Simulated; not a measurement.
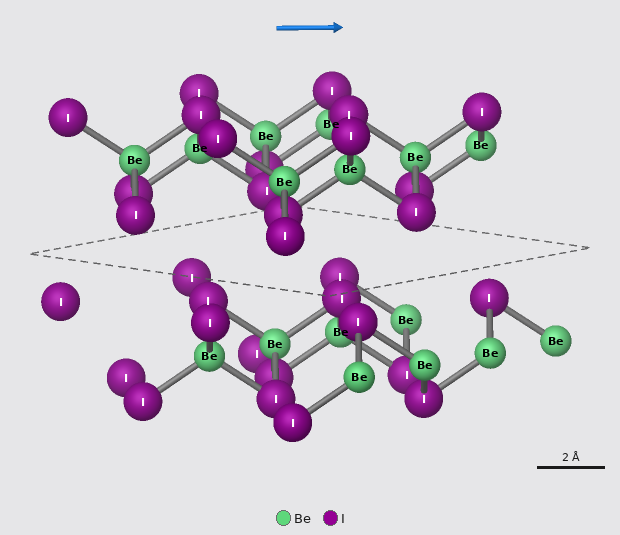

A scan of crystalline BeI2 (Ibam): the crystal above a cut along the (0 1 0) plane of the conventional cell (between a plane of I below and one of I above, 2.94 Å apart) is slid rigidly by fractions of an in-plane lattice vector 8.43 Å long (a generalised stacking fault). One cut stands in each cell, which starts 11.2 Å high; nothing is relaxed, and the dashed outline marks the cut, the arrow on top the direction of slip. The picture shows the perfect crystal around the cut (dashed). The picture is a ball-and-stick view of the layers on both sides of the cut, seen from the side, nearly along the cut plane.

All numbers below come from DFT PBE+D3(BJ), scalar-relativistic, plane waves, PAW. Settings: plane-wave cutoff 420 eV; k-point mesh 4 × 4 × 2; occupations gaussian; smearing width 0.05 eV; no spin polarisation. Energies (free energies at the smearing named) are counted from the relaxed crystal.

Input
```yaml
crystal:
  lattice:
    - [0.0, 0.0, -5.9614246478]
    - [-5.9578656155, 0.0, 0.0]
    - [0.0, 11.230755623, 0.0]
  atoms:
    - { symbol: Be, position: [0.25, 0.5, 0.5] }
    - { symbol: Be, position: [0.75, 1.0, 0.0] }
    - { symbol: Be, position: [0.75, 0.5, 0.5] }
    - { symbol: Be, position: [0.25, 1.0, 0.0] }
    - { symbol: I, position: [0.5, 0.2746852207, 0.6192886739] }
    - { symbol: I, position: [0.0, 0.7746852207, 0.1192886739] }
    - { symbol: I, position: [0.0, 0.2253147793, 0.8807113261] }
    - { symbol: I, position: [0.5, 0.7253147793, 0.3807113261] }
    - { symbol: I, position: [0.0, 0.2746852207, 0.3807113261] }
    - { symbol: I, position: [0.5, 0.7746852207, 0.8807113261] }
    - { symbol: I, position: [0.5, 0.2253147793, 0.1192886739] }
    - { symbol: I, position: [0.0, 0.7253147793, 0.6192886739] }
basis:
  ecutwfc: 420
kpoints:
  mp_grid: { grid: [4, 4, 2] }
hamiltonian:
  xc: pbe
  dispersion: d3bj
scf:
  occupations: { method: gaussian, width: 0.05 }
output:
  forces: true
  stress: true
  eigenvalues: true
  write_density: true
  write_potential: true
  elf: true
  volumetric_format: npy
```

Launched with:
```bash
dft run input.yaml --threads 2 --pin off --max-ram 5120MiB --backend cpu --events-out ev --progress --plain --runs-dir out
```

Question: Predict the energy profile (the slip: 0.000, 0.083, 0.167, 0.250, 0.333, 0.417, 0.500, 0.583, 0.667, 0.750, 0.833, 0.917, 1.000).

Answer:
```
slip (fraction of the lattice vector)  γ (mJ/m²)
                                0.000        0.0
                                0.083       42.8
                                0.167      142.0
                                0.250      209.4
                                0.333      173.8
                                0.417       80.6
                                0.500       34.4
                                0.583       80.6
                                0.667      173.8
                                0.750      209.4
                                0.833      142.0
                                0.917       42.8
                                1.000        0.0
```

Points that are alike by symmetry were computed once.

The curve starts and ends at zero, since a full lattice vector restores the crystal. Its highest computed point is 209.4 mJ/m² at slip 0.25 and 0.75. The local minimum at 0.50 (34.4 mJ/m²) is a metastable fault on this line; the lower of the two humps that part it from the perfect crystal is 209.4 mJ/m² high. The path is symmetric about half-way. Relaxation across the fault would lower the values.

Run times: 7 of the runs behind this (PBE+D3(BJ) single point; inputs of 12 atoms) needed 11 to 18 s of wall time each (median 12 s), on 2 threads of Intel Xeon at 2.6 GHz (Ice Lake). The hosts were shared, and the program was a development build.
